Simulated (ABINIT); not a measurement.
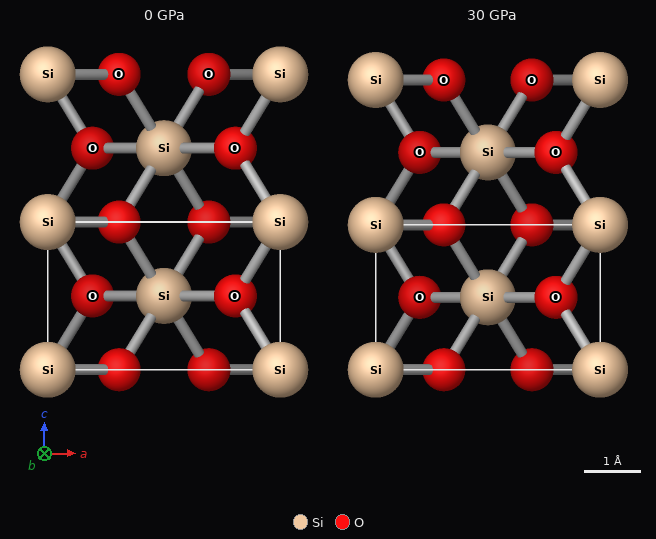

Crystalline SiO2 (set up in P4_2/mnm), relaxed (cell and atoms) at several target pressures. The picture shows the first and the last member. A ball-and-stick model of the cell of the calculation, repeated 1 × 1 × 2 with one cell outlined, seen along the b axis.

Computed with ABINIT 10.8.3: PBE, JTH PAW PBE v2.0. Set-up: plane-wave cutoff 625.9 eV; k-point mesh 5 × 5 × 8; occupations fermi-dirac; smearing width 0.05 eV; no spin polarisation.

```csv
pressure (GPa),volume (Å³/atom),a (Å),c (Å)
0,7.992,4.227,2.684
5,7.847,4.195,2.676
10,7.717,4.166,2.667
20,?,?,?
30,7.296,4.077,2.633
```

Fill in the missing row.

Answer. Murnaghan's form V = V₀(1 + B′P/B₀)^(−1/B′), with V₀ = 7.992 Å³ from the row at zero pressure, fits the other rows with B₀ = 262 GPa and B′ = 4.86 (largest miss 0.001 Å³). At 20 GPa it gives 7.992 × (1 + 4.86 × 20/262)^(−1/4.86) = 7.490 Å³ per atom. The calculation gives 7.490 Å³/atom (a = 4.118 Å, c = 2.650 Å). The estimate is right to the digits shown. From the first member to the last: O–Si 1.835 → 1.751 Å, O–Si 1.770 → 1.736 Å.

The whole series:

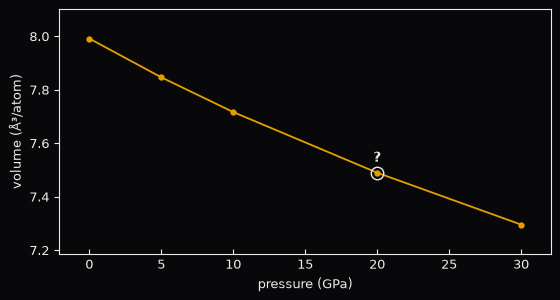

Whether another phase lies lower wasn't checked.

Timing: 5 timed runs behind this (PBE cell relaxation; inputs of 6 atoms) took 3.2 to 4.2 min of wall time each (median 3.5 min), on one thread of Intel Xeon Platinum 8488C (Sapphire Rapids). Launch command: `abinit run.abi > log 2>&1`. The hosts were shared with other jobs, which can slow a run.
